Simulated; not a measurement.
Structure data:

```cif
data_structure
_symmetry_space_group_name_H-M 'P 1'
_symmetry_Int_Tables_number 1
_cell_length_a 3.2132
_cell_length_b 3.2132
_cell_length_c 35.6619
_cell_angle_alpha 90.000
_cell_angle_beta 90.000
_cell_angle_gamma 120.000
_cell_volume 318.86
loop_
_atom_site_label
_atom_site_type_symbol
_atom_site_fract_x
_atom_site_fract_y
_atom_site_fract_z
_atom_site_occupancy
W1 W 0.66667 0.33333 0.40753 1
W2 W 0.66667 0.33333 0.77751 1
W3 W 0.33333 0.66667 0.22249 1
W4 W 0.33333 0.66667 0.59247 1
S1 S 0.66667 0.33333 0.17834 1
S2 S 0.66667 0.33333 0.54831 1
S3 S 0.33333 0.66667 0.36337 1
S4 S 0.33333 0.66667 0.73334 1
S5 S 0.66667 0.33333 0.26666 1
S6 S 0.66667 0.33333 0.63663 1
S7 S 0.33333 0.66667 0.45169 1
S8 S 0.33333 0.66667 0.82166 1
```

Work out the structure from the coordinates.

The stoichiometry is WS$_{2}$. With Z = 4, the cell contains 4 W, 8 S. W is linked to six S in a trigonal prismatic arrangement at 2.43 Å. S is coordinated by three W in a trigonal pyramidal arrangement at 2.43 Å. Some metal-metal contacts may not be counted. The contacts within bonding distance build WS2 layers parallel to (001).

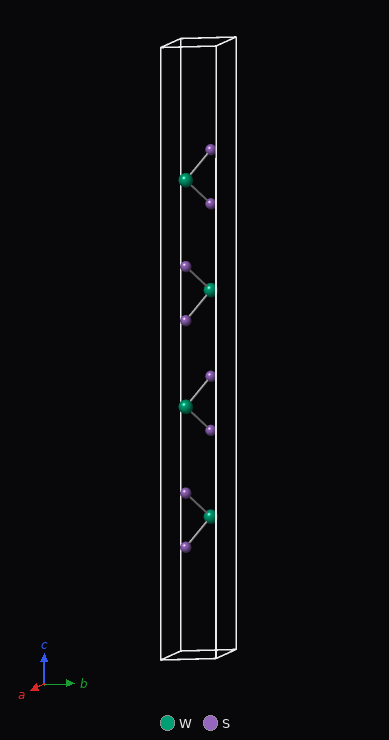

This ball-and-stick model is shown slightly off an axis. The simulation cell is drawn as a box. Colours: tungsten teal, sulfur purple.

Provenance: a structure listed in the Materials Project. The cell was then strained or its atoms displaced on purpose. It was set up as input for a calculation with the program.

The r2SCAN fixed-volume relaxation behind this (12 atoms in its input) was stopped at its time limit after 6 min of wall time on 2 threads of AMD EPYC (Zen 3), with a peak memory of 1.4 GiB. Launch command: `dft run input.yaml --threads 2 --pin off --max-ram 5120MiB --backend cpu --events-out ev --progress --plain --runs-dir out`. The host was shared, and the program was a development build.
